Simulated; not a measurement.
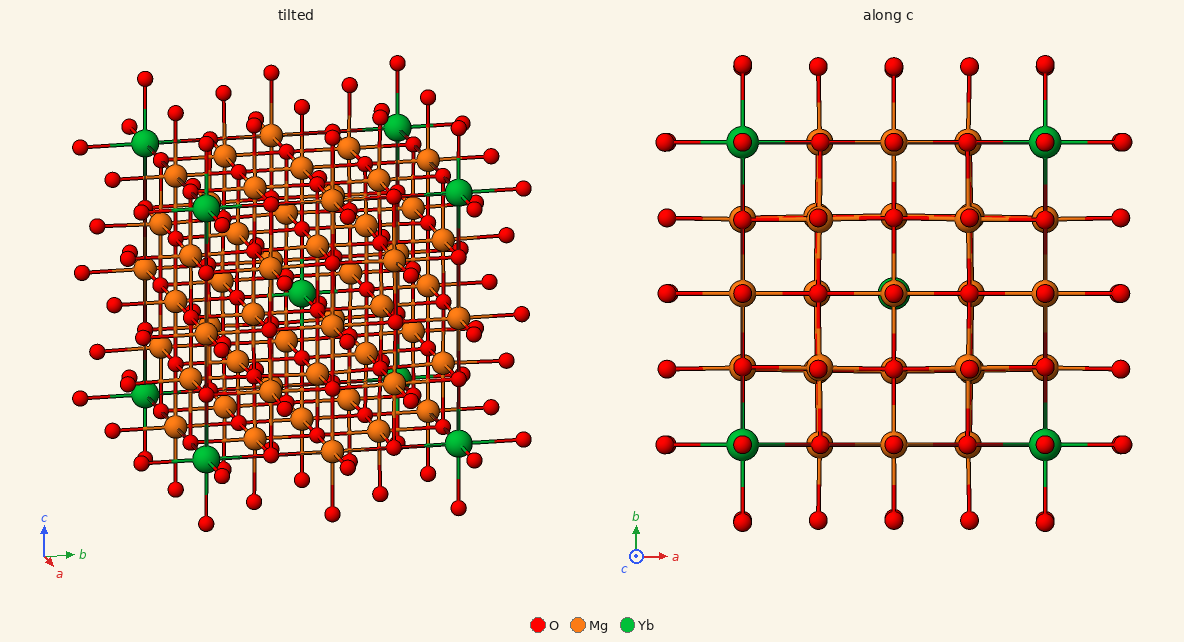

The crystal in a ball-and-stick representation, seen slightly off an axis and along the c axis. The lines enclose the drawn cell (a repeat of the simulation cell); boundary atoms appear with their images. Some atoms of the next cells are drawn as well. Cell: a = 8.507 Å, b = 8.507 Å, c = 8.507 Å, α = 90.00°, β = 90.00°, γ = 90.00°.

The formula is YbMg15O16. Within 0.01 Å the space group is Im-3m (No. 229), body-centred cubic. Counting shared atoms by their share gives 2 Yb, 30 Mg, 32 O, or 64 atoms. The coordination shell of Mg holds six O in an octahedral arrangement at about 2.1 to 2.2 Å. Each Yb has six O in an octahedral arrangement at about 2.2 Å. The bonds build a three-dimensional framework.

The structure comes from a structure listed in the Materials Project, repeated into a supercell with a point defect put in. The atoms were relaxed in a fixed cell with the program, DFT PBE+U, scalar-relativistic, plane waves, PAW.

Cost: the PBE+U relaxation behind this (32 atoms in its input) needed 53 s (wall time) on 8 threads of Intel Xeon at 2.5 GHz (Skylake/Cascade Lake), with a peak memory of 1.3 GiB. The host was shared, and the program was a development build.
